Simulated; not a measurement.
# Ba2ZnN2 (I4/mmm): reference runs

Aim: a first look at Ba2ZnN2 with PBE, on the cell as given and on a disturbed one.

All numbers are computed with an electronic-structure code; they aren't measurements. Logs are shortened: lines on timing, memory, paths and dates and some standing lists are left out, and cuts for length are marked.

## (1) The structure

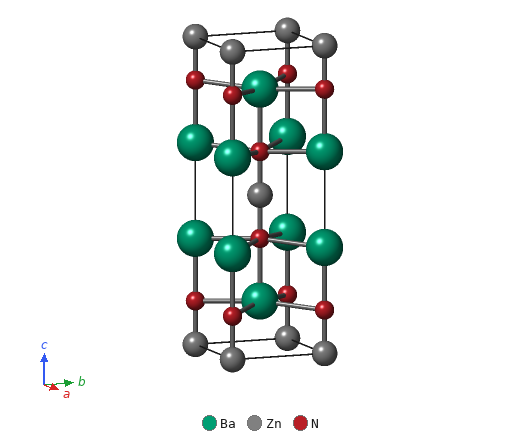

The structure, seen slightly off an axis (barium teal, zinc grey, nitrogen red).

## (2) Single point, PBE

input.yaml reads:

```yaml
crystal:
  lattice:
    - [-2.076, 2.076, 6.5275]
    - [2.076, -2.076, 6.5275]
    - [2.076, 2.076, -6.5275]
  atoms:
    - { symbol: Ba, position: [0.6557, 0.6557, 0.0] }
    - { symbol: Ba, position: [0.3443, 0.3443, 0.0] }
    - { symbol: Zn, position: [0.0, 0.0, 0.0] }
    - { symbol: "N", position: [0.8589, 0.8589, 0.0] }
    - { symbol: "N", position: [0.1411, 0.1411, 0.0] }
hamiltonian:
  xc: pbe
  pseudopotentials: { kind: paw }
kpoints:
  mp_grid: { grid: [9, 9, 9] }
scf:
  occupations: { method: fermi_dirac, width: 0.05 }
output:
  forces: true
  stress: true
  eigenvalues: true
  write_density: true
  write_potential: true
  elf: true
  volumetric_format: npy
```

Potentials or basis: built-in PAW.

Command:

```bash
> dft run input.yaml --threads 2 --pin off --max-ram 5120MiB --backend cpu --events-out ev --progress --plain --runs-dir out
```

The log of the run:

```text
Warning: RAYON_NUM_THREADS=2 ignored (pool sized by the plan → 2); use --threads N
basis.fft_grid_basis auto: the FFT boxes are laid along the combinations [[1, -1, 0], [0, 1, 0], [1, 0, 1]] of the cell's own vectors, 5.872, 7.157 and 4.152 Å long. The dense box has 40×48×30 points. Along the cell's own vectors, as sized, it would have 48×48×48, 1.92 times as many. Of the 16 symmetry operations that the crystal satisfies within crystal.symmetry.tolerance (time reversal apart; of a slab, those that keep its plane) the dense box along the cell's own vectors carries 16, and the one as laid loses 14 of those. basis.fft_grid_basis: typed keeps the cell's own vectors: state it where this run's energies or levels are differenced outside the engine with another run's, or held beside a run that keeps those vectors. Those combinations have planes normal to reciprocal vector 3, as the cell's own vectors have. Each planar average written beside output.write_density, output.write_potential has a row for each plane of the box: 30. The volumetric files lie along those combinations, not along the cell's own vectors: a cube or XSF file states them, and fields.json those of NumPy files.
Engine: dft, aarch64-unknown-linux-gnu
Pseudopotentials: kind: paw
Pseudopotential: Ba, paw, valence charge 10, recommended cutoff 420 eV (normal), Ba.paw
Pseudopotential: Zn, paw, valence charge 12, recommended cutoff 420 eV (normal), Zn.paw
Pseudopotential: N, paw, valence charge 5, recommended cutoff 420 eV (normal), N.paw
Functional definition: PBE
  parameter kappa = 0.804
  parameter beta = 0.06672455060314922
  exchange = pbe_x(kappa = kappa, mu = beta*pi^2/3)
  correlation = pbe_c(beta = beta)
Crystal: 5 atoms, lattice volume = 112.528 Å³
Basis set: ecut = 420 eV, 2177 PW (Γ), FFT grids on a1−a2, a2, a1+a3, exchange–correlation on 80×96×60 points (8 copies of the dense FFT grid, shifted against one another)
Bands: 26, of which v1, the nominal top of the filled ones, is band 21 counted from 1 (20 counted from 0)
Symmetry: 16 space group operations
Space group: I4/mmm (ITA 139), of the structure as read, at distance tolerance 4.8e-5 Å
k-points: 75 of 729
Non-local potential: Ba, projectors of the file, l = 0: 3, l = 1: 2, l = 2: 2, l = 3: 2
Non-local potential: Zn, projectors of the file, l = 0: 2, l = 1: 2, l = 2: 3, l = 3: 1
Non-local potential: N, projectors of the file, l = 0: 2, l = 1: 2, l = 2: 1
PAW form: soft (Blöchl's): semilocal exchange-correlation on the pseudo side does not see the compensation charge
PAW one-centre angular grid: Ba, 194 points (default); XC on 64 Gauss nodes
PAW one-centre angular grid: Zn, 590 points (default); XC on 64 Gauss nodes
PAW one-centre angular grid: N, 110 points (default); XC on 64 Gauss nodes
Initial density: superposition of atomic densities (neutral atoms: chi_scale 0, normalization atom), corrected by the library's trained network
Initial wavefunctions: pseudopotential atomic-orbital guess
Functional: x = pbe(κ = 0.804, μ = 0.2195149727645171), c = pbe(β = 0.06672455060314922)
SCF iter   1: F=—  HF=-15988.379862 eV  |F-HF|=—  |Δ(HF+E_count)|=         —  Δρ=8.66e-4  dr2=5.51e-4  ethr=1.77e-3  ⟨swp⟩=7.5  Hψ=10857  notcnv=0
preconditioner: auto → Resta (q_TF=auto, 2.315 Å⁻¹)  ε∞=5.3  [insulator: Δε(μ)=0.563 eV  Ē_g=10.418 eV  σ=0.050 eV  W_gap=0.99  n_scr=24 (ndim 8)  ℏωp=21.6 eV  f_vac=0.000  D(μ)=0.01/eV (n_scr^D=0)  ε∞_Penn≈5.3]
SCF iter   2: F=—  HF=-15988.380546 eV  |F-HF|=—  |Δ(HF+E_count)|=   6.85e-4  Δρ=4.82e-4  dr2=3.10e-4  ethr=1.31e-6  ⟨swp⟩=2.1  Hψ=4058  notcnv=0
SCF iter   3: F=—  HF=-15988.380801 eV  |F-HF|=—  |Δ(HF+E_count)|=   2.55e-4  Δρ=2.63e-4  dr2=6.17e-5  ethr=7.37e-7  ⟨swp⟩=2.0  Hψ=3238  notcnv=0
SCF iter   4: F=—  HF=-15988.380672 eV  |F-HF|=—  |Δ(HF+E_count)|=   1.29e-4  Δρ=7.88e-5  dr2=5.23e-6  ethr=1.47e-7  ⟨swp⟩=2.0  Hψ=2766  notcnv=0
SCF iter   5: F=—  HF=-15988.380674 eV  |F-HF|=—  |Δ(HF+E_count)|=   1.33e-6  Δρ=4.43e-5  dr2=2.00e-6  ethr=1.24e-8  ⟨swp⟩=2.0  Hψ=2977  notcnv=0
SCF iter   6: F=—  HF=-15988.380674 eV  |F-HF|=—  |Δ(HF+E_count)|=   2.71e-7  Δρ=1.40e-5  dr2=2.91e-7  ethr=4.76e-9  ⟨swp⟩=2.1  Hψ=2757  notcnv=0
SCF iter   7: F=-15988.380674 eV  HF=-15988.380674 eV  |F-HF|=6.39e-9  |Δ(HF+E_count)|=   2.14e-7  Δρ=5.57e-6  dr2=5.30e-8  ethr=2.38e-10  ⟨swp⟩=9.9  Hψ=14997  notcnv=0
SCF 1 converged in 7 iterations: F = -15988.380674 eV  dr2 = 5.30e-8
SCF converged after 7 iterations
Free energy (F): -15988.380674 eV
Harris-Foulkes:  -15988.380674 eV  (|F-HF|=6.39e-9)
Internal energy: -15988.380571 eV  (E = F + TS)
E sigma→0 (E₀):  -15988.380623 eV
Entropy (-TS):   -0.000103 eV (-0.021 meV/atom)
Fermi energy:    8.845087 eV
--- Per-component energies (eV) ---
  E_band       = -30.327216
  E_kinetic    = 724.948111
  E_local      = -2971.796654  (includes V_loc(G=0)·N_el)
  E_nonlocal   = 813.165989
  E_hartree    = 1187.643368
  E_xc         = -595.876589
  E_vxc        = -478.867561  (∫ρ·V_xc dr)
  E_paw        = -12525.785017  (= ΣΔE_a)
  E_vpaw       = -493.074024  (= ΣTr[D̂ρ^β])
  E_aug_tail   = -0.000161  (compensation charges beyond the density's cutoff)
  E_ewald      = -2620.679619
  E_smearing   = -0.000103  (= −TS)
  E_closure    = -0.000000  (closes the sum)
  Σ components = -15988.380674   (vs F -15988.380674, Δ=0.00e0)
--- Forces (eV/Å), atoms counted from 1 ---
  atom   1  Ba    -0.00000000    -0.00000000     0.04536655
  atom   2  Ba     0.00000000    -0.00000000    -0.04536655
  atom   3  Zn    -0.00000000     0.00000000     0.00000000
  atom   4  N      0.00000000    -0.00000000     0.05417747
  atom   5  N     -0.00000000     0.00000000    -0.05417747
  max |Σ_I F_I| component: 6.94e-18 eV/Å
--- Stress (GPa, compression-positive) ---
        0.993336      -0.000000       0.000000
       -0.000000       0.993336       0.000000
        0.000000      -0.000000      -0.355336
  P = ⅓ Tr σ = 0.5438 GPa (5.438 kbar)
--- Band table (eV; the first three rows and the last of 75) ---
  k-point 0: bands = ["-18.4440", "-18.2313", "-4.7238", "-4.4139", "-3.9396", "-3.5717", "-3.5717", "-3.1880", "-3.1880", "-2.4874", "1.8143", "1.8225", "1.8249", "1.8249", "1.8682", "5.5806", "6.6702", "7.6048", "7.6048", "8.5531", "8.5531", "9.4302", "9.8748", "11.1402", "12.2669", "12.8814"]
  k-point 1: bands = ["-18.4238", "-18.2326", "-4.8634", "-4.6371", "-3.9967", "-3.6434", "-3.3469", "-3.2344", "-2.9690", "-2.4186", "1.8072", "1.8238", "1.8338", "1.8489", "1.8745", "5.5432", "6.6852", "7.0389", "7.4859", "8.0444", "8.4275", "9.5822", "10.4271", "11.4527", "12.5700", "12.6912"]
  k-point 2: bands = ["-18.3727", "-18.2367", "-5.0910", "-4.8286", "-3.9211", "-3.8183", "-3.3501", "-3.2138", "-2.8724", "-2.2829", "1.7752", "1.8217", "1.8457", "1.8619", "1.9503", "5.4820", "6.5700", "6.7464", "7.2914", "7.4424", "8.3552", "9.7132", "11.4161", "11.4406", "12.2561", "12.3972"]
  k-point 74: bands = ["-18.4085", "-18.2588", "-5.0204", "-4.5223", "-3.5794", "-3.5645", "-3.4191", "-3.1534", "-2.9907", "-2.7954", "1.8092", "1.8114", "1.8278", "1.8667", "1.9494", "4.4628", "7.1653", "7.6631", "7.7955", "8.1133", "8.2055", "9.9401", "10.9880", "11.3056", "11.4670", "12.0402"]
```

It took 8.6 s on 2 threads of Arm Neoverse V2, shared host; peak memory 0.5 GiB.

Results:

| Item | Value |
| --- | --- |
| Free energy | -15988.3807 eV |
| Pressure | 0.5 GPa |
| Largest force | 0.054 eV/Å |
| Band gap on the k mesh | 0.57 eV, indirect (least direct gap 0.61 eV) |

Forces in eV/Å, atoms in the order of the input:
```
Ba   0.000  0.000  0.045
Ba   0.000  0.000 -0.045
Zn   0.000  0.000  0.000
N    0.000  0.000  0.054
N    0.000  0.000 -0.054
```

Stress tensor (GPa, compression positive):
```
 0.99  0.00  0.00
 0.00  0.99  0.00
 0.00  0.00 -0.36
```

Levels at points of the mesh, in eV from the valence-band top:
| k point | band 18 | band 19 | band 20 | band 21 | band 22 | band 23 | band 24 | band 25 |
| --- | --- | --- | --- | --- | --- | --- | --- | --- |
| (0.00, 0.00, 0.00) | -0.95 | -0.95 | 0.00 | 0.00 | 0.88 | 1.32 | 2.59 | 3.71 |

Axes a, b and c in the maps are those of the conventional cell.

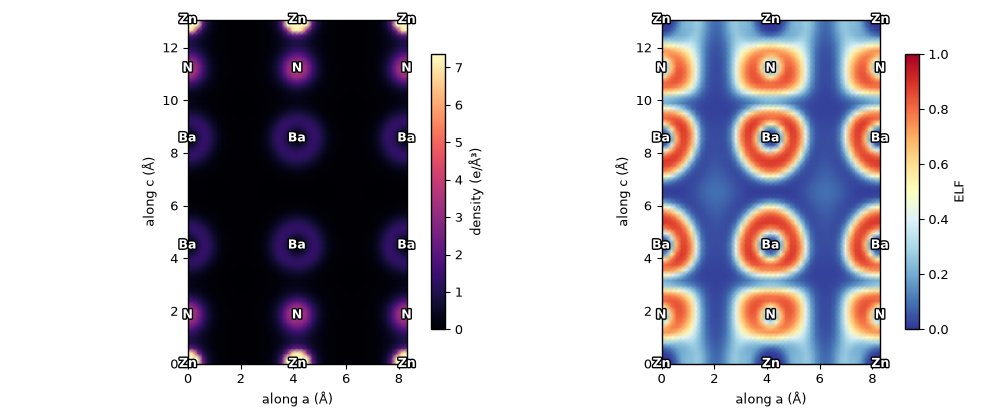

Density (left) and ELF (right) in the ac plane at y = 0.000 (fractional), which holds Ba and Zn and N. Only atoms in the plane are labelled; the density scale stops at 7.36 e/Å³. Both are smooth PAW fields of the valence electrons: close to the nuclei they are not physical.

ELF peaks at 0.85 beside N, off the lines to its neighbours, 0.7 Å from N; 0.74 in the shell around N, 0.7 Å from N.

Caveat: odd divisions of the mesh miss points on the zone boundary, where band edges often lie, so the gap on the mesh can be too wide; spin-orbit coupling is left out, which moves the levels of the heavy elements. A k mesh can miss the band edges.

## (3) Single point, PBE (atoms moved at random, drawn with an rms of 0.05 Å)

input.yaml reads:

```yaml
crystal:
  lattice:
    - [-2.076, 2.076, 6.5275]
    - [2.076, -2.076, 6.5275]
    - [2.076, 2.076, -6.5275]
  atoms:
    - { symbol: Ba, position: [0.668432, 0.670477, 0.019149] }
    - { symbol: Ba, position: [0.347749, 0.341695, 0.001328] }
    - { symbol: Zn, position: [-0.000605, -0.003115, -0.0075] }
    - { symbol: "N", position: [0.857886, 0.864517, 0.004094] }
    - { symbol: "N", position: [0.146243, 0.154868, 0.022184] }
hamiltonian:
  xc: pbe
  pseudopotentials: { kind: paw }
kpoints:
  mp_grid: { grid: [9, 9, 9] }
scf:
  occupations: { method: fermi_dirac, width: 0.05 }
output:
  forces: true
  stress: true
  eigenvalues: true
```

Potentials or basis: built-in PAW.

Command:

```bash
> dft run input.yaml --threads 2 --pin off --max-ram 5120MiB --backend cpu --events-out ev --progress --plain --runs-dir out
```

The log of the run:

```text
Warning: RAYON_NUM_THREADS=2 ignored (pool sized by the plan → 2); use --threads N
basis.fft_grid_basis auto: the FFT boxes are laid along the combinations [[1, 0, 1], [0, 1, 1], [0, 0, 1]] of the cell's own vectors, 4.152, 4.152 and 7.157 Å long. The dense box has 30×30×48 points. Along the cell's own vectors, as sized, it would have 48×48×48, 2.56 times as many. basis.fft_grid_basis: typed keeps the cell's own vectors: state it where this run's energies or levels are differenced outside the engine with another run's, or held beside a run that keeps those vectors.
[... 3 set-up lines as earlier in the session ...]
[... 60 lines left out ...]
  atom   5  N     -0.07605015    -0.02347086     0.68865421
  max |Σ_I F_I| component: 1.22e-4 eV/Å
--- Stress (GPa, compression-positive) ---
        0.959272      -0.011713       0.246245
       -0.011713       0.992007       0.087833
        0.246245       0.087832       1.081823
  P = ⅓ Tr σ = 1.0110 GPa (10.110 kbar)
--- Band table (eV; the first three rows and the last of 365) ---
  k-point 0: bands = ["-18.4653", "-18.2303", "-4.7388", "-4.4888", "-3.9606", "-3.6127", "-3.6109", "-3.1790", "-3.1786", "-2.4328", "1.8274", "1.8347", "1.8352", "1.8553", "1.9009", "5.6123", "6.6429", "7.5633", "7.5639", "8.5608", "8.5705", "9.5043", "9.7872", "11.1980", "12.2098", "12.9036"]
  k-point 1: bands = ["-18.4443", "-18.2326", "-4.8860", "-4.7007", "-3.9975", "-3.6853", "-3.3743", "-3.2246", "-2.9848", "-2.3809", "1.8179", "1.8336", "1.8662", "1.8670", "1.9025", "5.5808", "6.6633", "7.0120", "7.4464", "8.0547", "8.4434", "9.6550", "10.3362", "11.5209", "12.4999", "12.6399"]
  k-point 2: bands = ["-18.3914", "-18.2386", "-5.1215", "-4.8807", "-3.9077", "-3.8616", "-3.3376", "-3.2124", "-2.9179", "-2.2731", "1.7868", "1.8312", "1.8759", "1.8937", "1.9655", "5.5282", "6.5667", "6.7345", "7.2485", "7.4452", "8.3747", "9.7662", "11.3362", "11.5365", "12.2349", "12.3713"]
  k-point 364: bands = ["-18.3547", "-18.2489", "-5.1971", "-4.9814", "-3.9050", "-3.7194", "-3.3796", "-3.2704", "-2.9466", "-2.3548", "1.7827", "1.8246", "1.8811", "1.9081", "2.0092", "5.3562", "6.5129", "6.8628", "7.1740", "7.3813", "8.2432", "10.0940", "10.6365", "11.8660", "12.1349", "13.1534"]
```

It took 46 s on 2 threads of Arm Neoverse V2, shared host; peak memory 1 GiB.

What came out:

* Free energy: -15988.3484 eV
* Pressure: 1.0 GPa
* Largest force: 0.935 eV/Å
* Band gap on the k mesh: 0.65 eV, indirect (least direct gap 0.69 eV)

Forces on the atoms (eV/Å):
```
Ba  -0.111 -0.060 -0.205
Ba   0.061  0.003  0.136
Zn   0.225  0.106 -0.902
N   -0.100 -0.026  0.283
N   -0.076 -0.023  0.689
```

Stress tensor (GPa, compression positive):
```
 0.96 -0.01  0.25
-0.01  0.99  0.09
 0.25  0.09  1.08
```

Caveat: odd divisions of the mesh miss points on the zone boundary, where band edges often lie, so the gap on the mesh can be too wide; spin-orbit coupling is left out, which moves the levels of the heavy elements.
